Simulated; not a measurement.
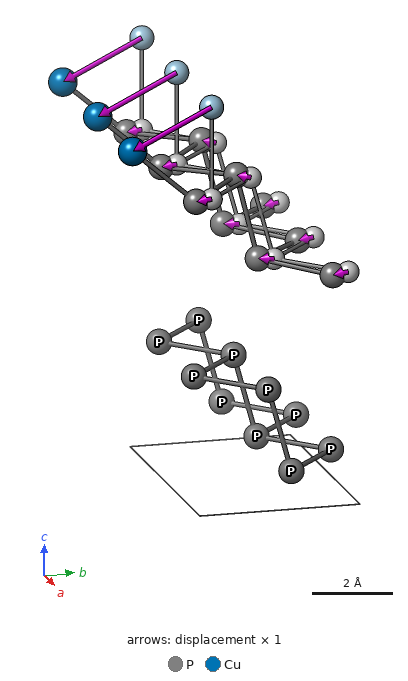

A constrained relaxation of a slab of composition CuP8 (cut from the Cmce phase). The starting structure is drawn faded, the final one solid; purple arrows show the displacements, at their true length.

The picture is a ball-and-stick view of the 2 × 1 repeat of the cell, outlined in the plane, without the vacuum, seen slightly off an axis.

Case: Cu put at a top P site. The slab is the (0 1 0) face of P with Cu on it. 4 atoms are held fixed.

Level of theory: DFT PBE+D3(BJ), scalar-relativistic, plane waves, PAW. Settings: plane-wave cutoff 420 eV; k-point mesh 9 × 7 × 1; occupations gaussian; smearing width 0.1 eV; no spin polarisation; dipole correction; atoms relaxed in a fixed cell; force threshold 0.03 eV/Å; at most 70 steps.

> Describe the change and its energy.

The Cu atom moves most: 2.29 Å at 64° to the normal (−c side). Largest moves by element: Cu 2.29 Å, P 0.42 Å. The lattice vectors keep their values. Among the contacts that change: Cu–P 4.809 → 2.892 Å, Cu–P 3.972 → 2.339 Å, Cu–P 2.400 → 2.191 Å, P–P 2.247 → 2.290 Å. New near contacts form: Cu–P (3.97 → 2.34 Å), Cu–P (4.81 → 2.89 Å). Bond angles that change, for instance: P–P–Cu 164.4° → 115.3°, P–P–Cu 90.0° → 117.8°, P–P–P 100.3° → 96.0°. Over 15 geometry steps the energy falls by 0.793 eV per cell of the calculation. Largest force component left free by the constraints: 0.84 eV/Å at the start, 0.012 eV/Å at the end. The run took 20 min on 1 thread of Intel(R) Xeon(R) Processor @ 2.50GHz (Skylake/Cascade Lake), on a shared host, peak memory 0.63 GiB.

Limits of the set-up: the periodic images lie only 3.3 Å apart, so the values are limited by the cell's size.
